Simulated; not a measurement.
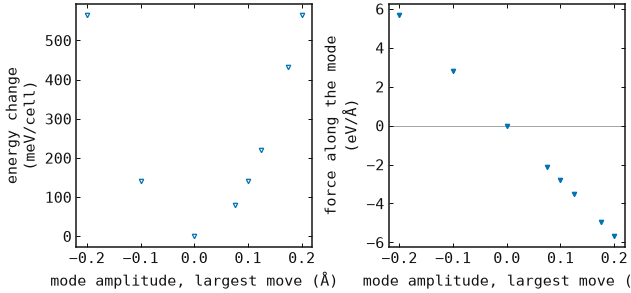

The plot gives the computed energy change and force along the mode against mode amplitude for In₂O₃, space group R-3c (No. 167).

Starting cell:
```xyz
10
Lattice="2.7539 1.5900 4.8534 -2.7539 1.5900 4.8534 0.0000 -3.1800 4.8534" Properties=species:S:1:pos:R:3 pbc="T T T"
In    0.0000    0.0000    5.1990
In    0.0000    0.0000    2.0811
In    0.0000    0.0000    9.3612
In    0.0000    0.0000   12.4792
O    -1.1204    1.5900    8.4935
O    -0.8167   -1.7653    8.4935
O     1.9372    0.1753    8.4935
O     1.1204   -1.5900    6.0668
O     0.8167    1.7653    6.0668
O    -1.9372   -0.1753    6.0668
```

Displacement pattern for amplitude 1 (x, y, z for each atom, in the order of the cell):
| atom | x | y | z |
| --- | --- | --- | --- |
| In1 | 0.00 | 0.00 | −1.00 |
| In2 | 0.00 | 0.00 | −1.00 |
| In3 | 0.00 | 0.00 | 1.00 |
| In4 | 0.00 | 0.00 | 1.00 |
| O5 | 0.00 | −0.28 | −0.13 |
| O6 | 0.25 | 0.14 | −0.13 |
| O7 | −0.25 | 0.14 | −0.13 |
| O8 | 0.00 | 0.28 | 0.13 |
| O9 | −0.25 | −0.14 | 0.13 |
| O10 | 0.25 | −0.14 | 0.13 |

Method: a normal mode of the cell frozen into a crystal at growing amplitude, by plane-wave density functional theory with PAW datasets, free energies less that of the undisturbed cell; scalar-relativistic. Level: r2SCAN, no spin polarisation.

- wave cutoff: 500 eV
- k mesh: 6×6×6
- occupations: Gaussian
- smearing width: 0.05 eV
- k shift: (0, 0, 0) (mesh steps)
- start: relaxed

The points at mode amplitude −0.15, −0.05, 0.1 and 0.2 follow from computed ones by symmetry.

The points at mode amplitude −0.150 Å, −0.050 Å, 0.025 Å, 0.050 Å and 0.150 Å are left out of the plot. What values does the calculation give there?

```
mode amplitude, largest move (Å)  energy change (meV/cell)  force along the mode (eV/Å)
                          -0.150                     317.0                          4.2
                          -0.050                      35.1                          1.4
                           0.025                       8.8                         -0.7
                           0.050                      35.1                         -1.4
                           0.150                     317.0                         -4.2
```

Cost: 9 of the runs behind this (r2SCAN single point; inputs of 10 atoms) needed 5 to 12 s of wall time each (median 5.4 s), on 2 threads of AMD EPYC 9R45 (Zen 5) or Intel Xeon Platinum 8488C (Sapphire Rapids). Launch command: `dft run input.yaml --threads 2 --pin off --max-ram 5120MiB --backend cpu --events-out ev --progress --plain --runs-dir out`. The hosts were shared with other jobs. The program was a development build.
